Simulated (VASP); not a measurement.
**Li3BrO: molecular dynamics (part 1 of 6)**

Li3BrO (Pm-3m, 20 atoms in the cell), computed with Kohn-Sham DFT of a periodic cell, revPBE with D3, VASP PAW PBE potentials, minimal, no spin polarisation (VASP 6.6.1).

The structure derives from an entry of the Crystallography Open Database.

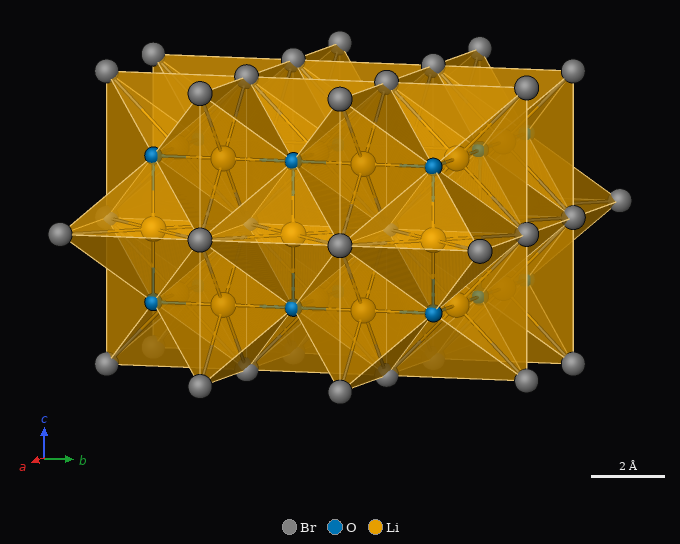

Fig. 1: The starting structure (polyhedral view of the cell of the calculation, seen slightly off an axis; polyhedra are completed across the faces of the cell).

### INCAR
```
  ALGO = Fast
  ANDERSEN_PROB = 0.0
  EDIFF = 1E-5
  ENCUT = 400
  GGA = RE
  IBRION = 0
  ISIF = 2
  ISMEAR = 0
  ISYM = 0
  IVDW = 11
  LASPH = True
  LCHARG = False
  LREAL = Auto
  LWAVE = False
  MDALGO = 1
  NELM = 100
  NELMIN = 4
  NSW = 50
  POTIM = 3
  PREC = Normal
  RANDOM_SEED = 580511 0 0
  SIGMA = 0.05
  TEBEG = 300
  TEEND = 300
```

### KPOINTS
```
k-points
0
Gamma
  2 2 3
```

### POSCAR
```
Li3BrO
8.112
    1.000000000000      0.000000000000      0.000000000000
    0.000000000000      1.000000000000      0.000000000000
    0.000000000000      0.000000000000      0.500000000000
Br O Li
4 4 12
Direct
    0.2500000000      0.2500000000      0.5000000000
    0.2500000000      0.7500000000      0.5000000000
    0.7500000000      0.2500000000      0.5000000000
    0.7500000000      0.7500000000      0.5000000000
    0.0000000000      0.0000000000      0.0000000000
    0.0000000000      0.5000000000      0.0000000000
    0.5000000000      0.0000000000      0.0000000000
    0.5000000000      0.5000000000      0.0000000000
    0.0000000000      0.0000000000      0.5000000000
    0.0000000000      0.5000000000      0.5000000000
    0.5000000000      0.0000000000      0.5000000000
    0.5000000000      0.5000000000      0.5000000000
    0.0000000000      0.2500000000      0.0000000000
    0.0000000000      0.7500000000      0.0000000000
    0.5000000000      0.2500000000      0.0000000000
    0.5000000000      0.7500000000      0.0000000000
    0.2500000000      0.0000000000      0.0000000000
    0.2500000000      0.5000000000      0.0000000000
    0.7500000000      0.0000000000      0.0000000000
    0.7500000000      0.5000000000      0.0000000000
```

Hardware: 1 thread of Intel Xeon (Granite Rapids), 64 GiB of memory available, shared host.

Launch command:
```bash
cat potpaw_PBE.64/Br/POTCAR potpaw_PBE.64/O/POTCAR potpaw_PBE.64/Li/POTCAR > POTCAR
mpirun -np 1 vasp_std > vasp.out
```

### OSZICAR
```
N       E                     dE             d eps       ncg     rms          rms(c)
DAV:   1     0.313361677175E+03    0.31336E+03   -0.23021E+04   688   0.102E+03
DAV:   2    -0.592074668037E+02   -0.37257E+03   -0.36078E+03   910   0.215E+02
DAV:   3    -0.941187078646E+02   -0.34911E+02   -0.34779E+02   842   0.756E+01
DAV:   4    -0.945831011833E+02   -0.46439E+00   -0.46380E+00   832   0.926E+00
DAV:   5    -0.945899782295E+02   -0.68770E-02   -0.68737E-02   824   0.110E+00    0.191E+01
RMM:   6    -0.792483651108E+02    0.15342E+02   -0.64019E+01   692   0.242E+01    0.796E+00
RMM:   7    -0.793356827855E+02   -0.87318E-01   -0.92554E+00   692   0.671E+00    0.514E+00
RMM:   8    -0.791802166020E+02    0.15547E+00   -0.18843E+00   688   0.522E+00    0.105E+00
RMM:   9    -0.792536794211E+02   -0.73463E-01   -0.83928E-01   733   0.235E+00    0.541E-01
RMM:  10    -0.792527345612E+02    0.94486E-03   -0.50018E-02   703   0.770E-01    0.307E-01
RMM:  11    -0.792520086444E+02    0.72592E-03   -0.27930E-02   691   0.504E-01    0.149E-01
RMM:  12    -0.792519660087E+02    0.42636E-04   -0.29813E-03   705   0.183E-01    0.770E-02
RMM:  13    -0.792520773401E+02   -0.11133E-03   -0.57356E-04   698   0.941E-02    0.236E-02
RMM:  14    -0.792520653130E+02    0.12027E-04   -0.89979E-05   587   0.307E-02    0.988E-03
RMM:  15    -0.792520667485E+02   -0.14355E-05   -0.28431E-05   503   0.174E-02
      1 T=   300. E= -.84645736E+02 F= -.85382522E+02 E0= -.85382522E+02  EK= 0.73679E+00 SP= 0.00E+00 SK= 0.00E+00
       N       E                     dE             d eps       ncg     rms          rms(c)
DAV:   1    -0.792179825617E+02    0.34083E-01   -0.97851E+00   824   0.143E+01    0.559E-01
RMM:   2    -0.792341762567E+02   -0.16194E-01   -0.19678E-01   688   0.200E+00    0.183E-01
RMM:   3    -0.792334648411E+02    0.71142E-03   -0.13674E-02   688   0.590E-01    0.143E-01
RMM:   4    -0.792325232635E+02    0.94158E-03   -0.57817E-03   688   0.285E-01    0.521E-02
RMM:   5    -0.792325458837E+02   -0.22620E-04   -0.75414E-04   701   0.101E-01    0.294E-02
RMM:   6    -0.792325530452E+02   -0.71615E-05   -0.23403E-04   671   0.476E-02    0.146E-02
RMM:   7    -0.792325557237E+02   -0.26785E-05   -0.61495E-05   561   0.255E-02
      2 T=   293. E= -.84645560E+02 F= -.85365147E+02 E0= -.85365147E+02  EK= 0.71959E+00 SP= 0.00E+00 SK= 0.00E+00
       N       E                     dE             d eps       ncg     rms          rms(c)
DAV:   1    -0.791724498598E+02    0.60103E-01   -0.64925E-02   864   0.318E+00    0.153E-01
RMM:   2    -0.791761154447E+02   -0.36656E-02   -0.38773E-02   688   0.873E-01    0.697E-02
RMM:   3    -0.791761815562E+02   -0.66111E-04   -0.24196E-03   689   0.192E-01    0.601E-02
RMM:   4    -0.791761658559E+02    0.15700E-04   -0.52206E-04   682   0.711E-02    0.377E-02
RMM:   5    -0.791761722433E+02   -0.63874E-05   -0.12405E-04   616   0.301E-02    0.315E-02
RMM:   6    -0.791761663265E+02    0.59168E-05   -0.20733E-05   476   0.152E-02
      3 T=   273. E= -.84645054E+02 F= -.85314922E+02 E0= -.85314922E+02  EK= 0.66987E+00 SP= 0.00E+00 SK= 0.00E+00
       N       E                     dE             d eps       ncg     rms          rms(c)
DAV:   1    -0.790868251464E+02    0.89347E-01   -0.11908E-01   880   0.324E+00    0.194E-01
RMM:   2    -0.790912027599E+02   -0.43776E-02   -0.44945E-02   688   0.959E-01    0.775E-02
RMM:   3    -0.790912748066E+02   -0.72047E-04   -0.30145E-03   693   0.221E-01    0.665E-02
RMM:   4    -0.790912824237E+02   -0.76171E-05   -0.80462E-04   690   0.917E-02    0.353E-02
RMM:   5    -0.790913016772E+02   -0.19254E-04   -0.18007E-04   639   0.372E-02    0.342E-02
RMM:   6    -0.790913005110E+02    0.11662E-05   -0.25821E-05   477   0.160E-02
      4 T=   242. E= -.84644385E+02 F= -.85239560E+02 E0= -.85239560E+02  EK= 0.59517E+00 SP= 0.00E+00 SK= 0.00E+00
       N       E                     dE             d eps       ncg     rms          rms(c)
DAV:   1    -0.789889746274E+02    0.10233E+00   -0.34099E-02   960   0.249E+00    0.145E-01
RMM:   2    -0.789908146199E+02   -0.18400E-02   -0.20997E-02   688   0.683E-01    0.372E-02
RMM:   3    -0.789909425095E+02   -0.12789E-03   -0.16926E-03   696   0.154E-01    0.338E-02
RMM:   4    -0.789909646362E+02   -0.22127E-04   -0.40076E-04   686   0.594E-02    0.169E-02
RMM:   5    -0.789909686203E+02   -0.39841E-05   -0.54307E-05   553   0.228E-02
      5 T=   207. E= -.84643566E+02 F= -.85151060E+02 E0= -.85151060E+02  EK= 0.50749E+00 SP= 0.00E+00 SK= 0.00E+00
       N       E                     dE             d eps       ncg     rms          rms(c)
DAV:   1    -0.788886346223E+02    0.10233E+00   -0.30598E-02   925   0.213E+00    0.580E-02
RMM:   2    -0.788901433248E+02   -0.15087E-02   -0.15091E-02   688   0.556E-01    0.647E-02
RMM:   3    -0.788902100123E+02   -0.66688E-04   -0.12688E-03   686   0.133E-01    0.640E-02
RMM:   4    -0.788902097959E+02    0.21640E-06   -0.34841E-04   669   0.542E-02    0.487E-02
RMM:   5    -0.788902083030E+02    0.14929E-05   -0.44614E-05   536   0.212E-02
      6 T=   171. E= -.84642774E+02 F= -.85063273E+02 E0= -.85063273E+02  EK= 0.42050E+00 SP= 0.00E+00 SK= 0.00E+00
       N       E                     dE             d eps       ncg     rms          rms(c)
DAV:   1    -0.788026722926E+02    0.87538E-01   -0.16624E-02   930   0.170E+00    0.997E-02
RMM:   2    -0.788032835539E+02   -0.61126E-03   -0.68438E-03   688   0.387E-01    0.174E-02
RMM:   3    -0.788033355761E+02   -0.52022E-04   -0.62536E-04   681   0.956E-02    0.124E-02
RMM:   4    -0.788033481080E+02   -0.12532E-04   -0.15372E-04   659   0.362E-02    0.690E-03
RMM:   5    -0.788033493069E+02   -0.11990E-05   -0.17519E-05   455   0.138E-02
      7 T=   141. E= -.84642276E+02 F= -.84989351E+02 E0= -.84989351E+02  EK= 0.34708E+00 SP= 0.00E+00 SK= 0.00E+00
       N       E                     dE             d eps       ncg     rms          rms(c)
DAV:   1    -0.787390559902E+02    0.64292E-01   -0.12284E-02  1002   0.146E+00    0.455E-02
RMM:   2    -0.787395543906E+02   -0.49840E-03   -0.50810E-03   688   0.313E-01    0.291E-02
RMM:   3    -0.787395780363E+02   -0.23646E-04   -0.43036E-04   677   0.809E-02    0.266E-02
RMM:   4    -0.787395772355E+02    0.80079E-06   -0.11777E-04   620   0.350E-02    0.144E-02
RMM:   5    -0.787395801496E+02   -0.29141E-05   -0.23826E-05   475   0.152E-02
      8 T=   120. E= -.84642144E+02 F= -.84937478E+02 E0= -.84937478E+02  EK= 0.29533E+00 SP= 0.00E+00 SK= 0.00E+00
       N       E                     dE             d eps       ncg     rms          rms(c)
DAV:   1    -0.787013141305E+02    0.38263E-01   -0.71264E-03  1045   0.140E+00    0.412E-02
RMM:   2    -0.787016416072E+02   -0.32748E-03   -0.33995E-03   687   0.248E-01    0.153E-02
RMM:   3    -0.787016661240E+02   -0.24517E-04   -0.30981E-04   674   0.671E-02    0.132E-02
RMM:   4    -0.787016684023E+02   -0.22783E-05   -0.70984E-05   592   0.274E-02
      9 T=   109. E= -.84642396E+02 F= -.84909685E+02 E0= -.84909685E+02  EK= 0.26729E+00 SP= 0.00E+00 SK= 0.00E+00
       N       E                     dE             d eps       ncg     rms          rms(c)
DAV:   1    -0.786858401449E+02    0.15826E-01   -0.65884E-03  1066   0.161E+00    0.308E-02
RMM:   2    -0.786862579032E+02   -0.41776E-03   -0.43416E-03   688   0.293E-01    0.242E-02
RMM:   3    -0.786862801027E+02   -0.22199E-04   -0.32172E-04   674   0.743E-02    0.220E-02
RMM:   4    -0.786862822186E+02   -0.21159E-05   -0.80532E-05   594   0.267E-02
     10 T=   106. E= -.84642948E+02 F= -.84902214E+02 E0= -.84902214E+02  EK= 0.25927E+00 SP= 0.00E+00 SK= 0.00E+00
       N       E                     dE             d eps       ncg     rms          rms(c)
DAV:   1    -0.786857437480E+02    0.53635E-03   -0.73691E-03  1058   0.188E+00    0.408E-02
RMM:   2    -0.786863144604E+02   -0.57071E-03   -0.60248E-03   688   0.363E-01    0.333E-02
RMM:   3    -0.786863397507E+02   -0.25290E-04   -0.43910E-04   677   0.854E-02    0.304E-02
RMM:   4    -0.786863328052E+02    0.69455E-05   -0.10419E-04   619   0.325E-02    0.184E-02
RMM:   5    -0.786863304433E+02    0.23620E-05   -0.33757E-05   524   0.197E-02
     11 T=   108. E= -.84643435E+02 F= -.84907820E+02 E0= -.84907820E+02  EK= 0.26438E+00 SP= 0.00E+00 SK= 0.00E+00
       N       E                     dE             d eps       ncg     rms          rms(c)
DAV:   1    -0.786943078332E+02   -0.79750E-02   -0.79379E-03  1007   0.209E+00    0.830E-02
RMM:   2    -0.786950808746E+02   -0.77304E-03   -0.89397E-03   688   0.436E-01    0.351E-02
RMM:   3    -0.786951108970E+02   -0.30022E-04   -0.60614E-04   678   0.991E-02    0.283E-02
RMM:   4    -0.786951023727E+02    0.85244E-05   -0.16742E-04   636   0.424E-02    0.691E-03
RMM:   5    -0.786951057857E+02   -0.34130E-05   -0.34545E-05   490   0.166E-02
     12 T=   112. E= -.84643721E+02 F= -.84919847E+02 E0= -.84919847E+02  EK= 0.27613E+00 SP= 0.00E+00 SK= 0.00E+00
       N       E                     dE             d eps       ncg     rms          rms(c)
DAV:   1    -0.787071937392E+02   -0.12091E-01   -0.91021E-03  1000   0.223E+00    0.498E-02
RMM:   2    -0.787080360418E+02   -0.84230E-03   -0.88313E-03   688   0.441E-01    0.371E-02
RMM:   3    -0.787080718220E+02   -0.35780E-04   -0.63198E-04   678   0.987E-02    0.337E-02
RMM:   4    -0.787080724785E+02   -0.65656E-06   -0.14652E-04   642   0.344E-02    0.302E-02
RMM:   5    -0.787080657106E+02    0.67680E-05   -0.18438E-05   458   0.145E-02
     13 T=   118. E= -.84643916E+02 F= -.84933937E+02 E0= -.84933937E+02  EK= 0.29002E+00 SP= 0.00E+00 SK= 0.00E+00
       N       E                     dE             d eps       ncg     rms          rms(c)
DAV:   1    -0.787222356819E+02   -0.14163E-01   -0.89040E-03  1000   0.226E+00    0.342E-02
RMM:   2    -0.787228913857E+02   -0.65570E-03   -0.68056E-03   688   0.396E-01    0.298E-02
RMM:   3    -0.787229259846E+02   -0.34599E-04   -0.48888E-04   684   0.900E-02    0.265E-02
RMM:   4    -0.787229245560E+02    0.14286E-05   -0.12233E-04   626   0.338E-02    0.153E-02
RMM:   5    -0.787229237520E+02    0.80398E-06   -0.38757E-05   533   0.210E-02
     14 T=   124. E= -.84643963E+02 F= -.84948056E+02 E0= -.84948056E+02  EK= 0.30409E+00 SP= 0.00E+00 SK= 0.00E+00
       N       E                     dE             d eps       ncg     rms          rms(c)
DAV:   1    -0.787390790493E+02   -0.16154E-01   -0.81897E-03  1013   0.230E+00    0.806E-02
RMM:   2    -0.787396874295E+02   -0.60838E-03   -0.74231E-03   688   0.392E-01    0.306E-02
RMM:   3    -0.787397167372E+02   -0.29308E-04   -0.53401E-04   681   0.913E-02    0.231E-02
RMM:   4    -0.787397114602E+02    0.52770E-05   -0.15482E-04   609   0.413E-02    0.575E-03
RMM:   5    -0.787397142064E+02   -0.27461E-05   -0.32338E-05   496   0.161E-02
     15 T=   130. E= -.84643872E+02 F= -.84962519E+02 E0= -.84962519E+02  EK= 0.31865E+00 SP= 0.00E+00 SK= 0.00E+00
       N       E                     dE             d eps       ncg     rms          rms(c)
DAV:   1    -0.787588384994E+02   -0.19127E-01   -0.70929E-03  1063   0.230E+00    0.297E-02
RMM:   2    -0.787592655146E+02   -0.42702E-03   -0.43975E-03   688   0.323E-01    0.182E-02
RMM:   3    -0.787592931847E+02   -0.27670E-04   -0.34324E-04   667   0.739E-02    0.151E-02
RMM:   4    -0.787592963738E+02   -0.31892E-05   -0.85087E-05   592   0.266E-02
     16 T=   136. E= -.84643870E+02 F= -.84978483E+02 E0= -.84978483E+02  EK= 0.33461E+00 SP= 0.00E+00 SK= 0.00E+00
       N       E                     dE             d eps       ncg     rms          rms(c)
DAV:   1    -0.787810321667E+02   -0.21739E-01   -0.64036E-03  1050   0.228E+00    0.282E-02
RMM:   2    -0.787814226329E+02   -0.39047E-03   -0.40071E-03   688   0.313E-01    0.132E-02
RMM:   3    -0.787814564975E+02   -0.33865E-04   -0.36429E-04   670   0.717E-02    0.108E-02
RMM:   4    -0.787814625747E+02   -0.60772E-05   -0.77678E-05   579   0.262E-02
     17 T=   143. E= -.84643971E+02 F= -.84996062E+02 E0= -.84996062E+02  EK= 0.35209E+00 SP= 0.00E+00 SK= 0.00E+00
       N       E                     dE             d eps       ncg     rms          rms(c)
DAV:   1    -0.788039982945E+02   -0.22542E-01   -0.65308E-03  1044   0.225E+00    0.279E-02
RMM:   2    -0.788044787595E+02   -0.48047E-03   -0.48730E-03   688   0.337E-01    0.210E-02
RMM:   3    -0.788045125945E+02   -0.33835E-04   -0.41375E-04   674   0.770E-02    0.190E-02
RMM:   4    -0.788045159003E+02   -0.33058E-05   -0.95199E-05   599   0.283E-02
     18 T=   151. E= -.84644147E+02 F= -.85013911E+02 E0= -.85013911E+02  EK= 0.36976E+00 SP= 0.00E+00 SK= 0.00E+00
       N       E                     dE             d eps       ncg     rms          rms(c)
DAV:   1    -0.788247860206E+02   -0.20273E-01   -0.77169E-03   991   0.221E+00    0.271E-02
RMM:   2    -0.788252940445E+02   -0.50802E-03   -0.51621E-03   688   0.349E-01    0.256E-02
RMM:   3    -0.788253232823E+02   -0.29238E-04   -0.38764E-04   672   0.783E-02    0.237E-02
RMM:   4    -0.788253245413E+02   -0.12590E-05   -0.10529E-04   605   0.294E-02    0.151E-02
RMM:   5    -0.788253233750E+02    0.11663E-05   -0.16283E-05   457   0.134E-02
     19 T=   157. E= -.84644376E+02 F= -.85029270E+02 E0= -.85029270E+02  EK= 0.38489E+00 SP= 0.00E+00 SK= 0.00E+00
       N       E                     dE             d eps       ncg     rms          rms(c)
DAV:   1    -0.788394398926E+02   -0.14115E-01   -0.75809E-03  1016   0.213E+00    0.665E-02
RMM:   2    -0.788400485210E+02   -0.60863E-03   -0.69912E-03   688   0.380E-01    0.246E-02
RMM:   3    -0.788400953659E+02   -0.46845E-04   -0.61939E-04   682   0.886E-02    0.208E-02
RMM:   4    -0.788400958974E+02   -0.53146E-06   -0.14309E-04   604   0.349E-02    0.682E-03
RMM:   5    -0.788400974884E+02   -0.15910E-05   -0.24756E-05   481   0.144E-02
     20 T=   160. E= -.84644561E+02 F= -.85038730E+02 E0= -.85038730E+02  EK= 0.39417E+00 SP= 0.00E+00 SK= 0.00E+00
       N       E                     dE             d eps       ncg     rms          rms(c)
DAV:   1    -0.788454505167E+02   -0.53546E-02   -0.86143E-03   989   0.203E+00    0.374E-02
RMM:   2    -0.788460827274E+02   -0.63221E-03   -0.64787E-03   688   0.374E-01    0.294E-02
RMM:   3    -0.788461105523E+02   -0.27825E-04   -0.48099E-04   680   0.876E-02    0.259E-02
RMM:   4    -0.788461117546E+02   -0.12023E-05   -0.13070E-04   612   0.306E-02    0.195E-02
RMM:   5    -0.788461065391E+02    0.52155E-05   -0.16612E-05   457   0.133E-02
     21 T=   161. E= -.84644668E+02 F= -.85039919E+02 E0= -.85039919E+02  EK= 0.39525E+00 SP= 0.00E+00 SK= 0.00E+00
       N       E                     dE             d eps       ncg     rms          rms(c)
DAV:   1    -0.788417672697E+02    0.43445E-02   -0.68775E-03  1085   0.186E+00    0.521E-02
RMM:   2    -0.788422854596E+02   -0.51819E-03   -0.57828E-03   688   0.355E-01    0.180E-02
RMM:   3    -0.788423189783E+02   -0.33519E-04   -0.44097E-04   670   0.835E-02    0.150E-02
RMM:   4    -0.788423243167E+02   -0.53383E-05   -0.11303E-04   591   0.282E-02    0.888E-03
RMM:   5    -0.788423236045E+02    0.71219E-06   -0.11333E-05   438   0.109E-02
     22 T=   158. E= -.84644626E+02 F= -.85032112E+02 E0= -.85032112E+02  EK= 0.38749E+00 SP= 0.00E+00 SK= 0.00E+00
       N       E                     dE             d eps       ncg     rms          rms(c)
DAV:   1    -0.788294297736E+02    0.12895E-01   -0.70932E-03  1000   0.172E+00    0.447E-02
RMM:   2    -0.788300710889E+02   -0.64132E-03   -0.67066E-03   688   0.362E-01    0.300E-02
RMM:   3    -0.788300963693E+02   -0.25280E-04   -0.50250E-04   674   0.880E-02    0.250E-02
RMM:   4    -0.788300997806E+02   -0.34113E-05   -0.14317E-04   610   0.306E-02    0.201E-02
RMM:   5    -0.788300945044E+02    0.52761E-05   -0.13106E-05   448   0.119E-02
     23 T=   152. E= -.84644449E+02 F= -.85016875E+02 E0= -.85016875E+02  EK= 0.37243E+00 SP= 0.00E+00 SK= 0.00E+00
       N       E                     dE             d eps       ncg     rms          rms(c)
DAV:   1    -0.788124861881E+02    0.17614E-01   -0.61986E-03   928   0.145E+00    0.490E-02
RMM:   2    -0.788129211692E+02   -0.43498E-03   -0.47637E-03   688   0.311E-01    0.164E-02
RMM:   3    -0.788129454139E+02   -0.24245E-04   -0.35174E-04   666   0.765E-02    0.119E-02
RMM:   4    -0.788129532251E+02   -0.78112E-05   -0.11502E-04   614   0.270E-02    0.719E-03
RMM:   5    -0.788129528603E+02    0.36481E-06   -0.75909E-06   426   0.930E-03
     24 T=   144. E= -.84644211E+02 F= -.84997873E+02 E0= -.84997873E+02  EK= 0.35366E+00 SP= 0.00E+00 SK= 0.00E+00
       N       E                     dE             d eps       ncg     rms          rms(c)
```

The revPBE+D3 dynamics run behind this (20 atoms in its input) took 11 min on one MPI rank of Intel Xeon 6975P-C (Granite Rapids). The machine was shared with other jobs.
